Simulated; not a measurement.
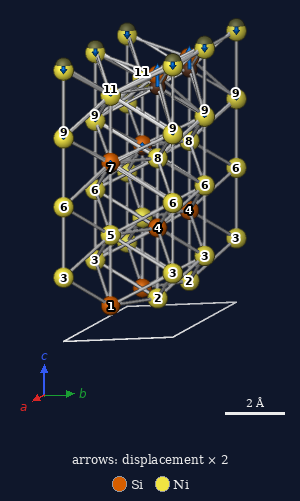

A constrained relaxation of a slab of composition SiNi2 (cut from the P6_3/mmc phase). The starting structure is drawn faded, the final one solid; blue arrows show the displacements, 2 times their true length.

Style: ball-and-stick. Shown: the 2 × 1 repeat of the cell, outlined in the plane, without the vacuum, slightly off an axis.

Case: clean slab, lower half held. The slab is the (0 0 1) face of SiNi2. 6 atoms are held fixed.

The calculation used DFT PBEsol, scalar-relativistic, plane waves, PAW.

The input:
```yaml
crystal:
  lattice:
    - [3.8684636285, 0.0, 0.0]
    - [-1.9342318142, 3.3501877759, 0.0]
    - [0.0, 0.0, 25.6047242106]
  atoms:
    - { symbol: Si, position: [0.6666666667, 0.3333333333, 0.3319699884] }
    - { symbol: Ni, position: [0.3333333333, 0.6666666667, 0.3319699884] }
    - { symbol: Ni, position: [0.0, 0.0, 0.3799785632] }
    - { symbol: Si, position: [0.3333333333, 0.6666666667, 0.4279871379] }
    - { symbol: Ni, position: [0.6666666667, 0.3333333333, 0.4279871379] }
    - { symbol: Ni, position: [0.0, 0.0, 0.4759957126] }
    - { symbol: Si, position: [0.6666666667, 0.3333333333, 0.5240042874] }
    - { symbol: Ni, position: [0.3333333333, 0.6666666667, 0.5240042874] }
    - { symbol: Ni, position: [0.0, 0.0, 0.5720128621] }
    - { symbol: Si, position: [0.3333333333, 0.6666666667, 0.6200214368] }
    - { symbol: Ni, position: [0.6666666667, 0.3333333333, 0.6200214368] }
    - { symbol: Ni, position: [0.0, 0.0, 0.6680300116] }
basis:
  ecutwfc: 420
kpoints:
  mp_grid: { grid: [9, 9, 1] }
hamiltonian:
  xc: pbesol
scf:
  occupations: { method: gaussian, width: 0.1 }
output:
  forces: true
  eigenvalues: true
relax:
  adjacent_minimum: "off"
  f_tol: 0.03
  max_steps: 70
  constraints: [{ sites: [0, 1, 2, 3, 4, 5] }]
efield:
  axis: 3
  dipole_correction: true
  ramp_width: 0.04
```

Command:
```bash
dft run input.yaml --threads 4 --pin off --max-ram 10240MiB --backend cpu --events-out ev --progress --plain --runs-dir out
```

Atoms of which element are displaced furthest, and by how much?

Answer. Silicon: up to 0.42 Å, against 0.15 Å for nickel.

What happened in the run?

Answer. The largest move is that of Si10, 0.42 Å along the normal (+c). By element the largest moves are Si 0.42 Å, Ni 0.15 Å. The cell doesn't change. Some distances before and after: Ni8–Si10 2.458 → 2.907 Å, Ni9–Si10 2.549 → 2.810 Å, Si10–Ni12 2.549 → 2.330 Å, Si7–Ni11 2.458 → 2.326 Å. Over 5 geometry steps the energy falls by 0.346 eV per cell of the calculation. The largest force component left free by the constraints goes from 1.3 to 0.021 eV/Å. The run took 2.4 min on 4 threads of Intel(R) Xeon(R) Processor @ 2.50GHz (Skylake/Cascade Lake) (shared host), peak memory 1.1 GiB.

Limits of the set-up: an element that often carries a moment was run without spin polarisation.
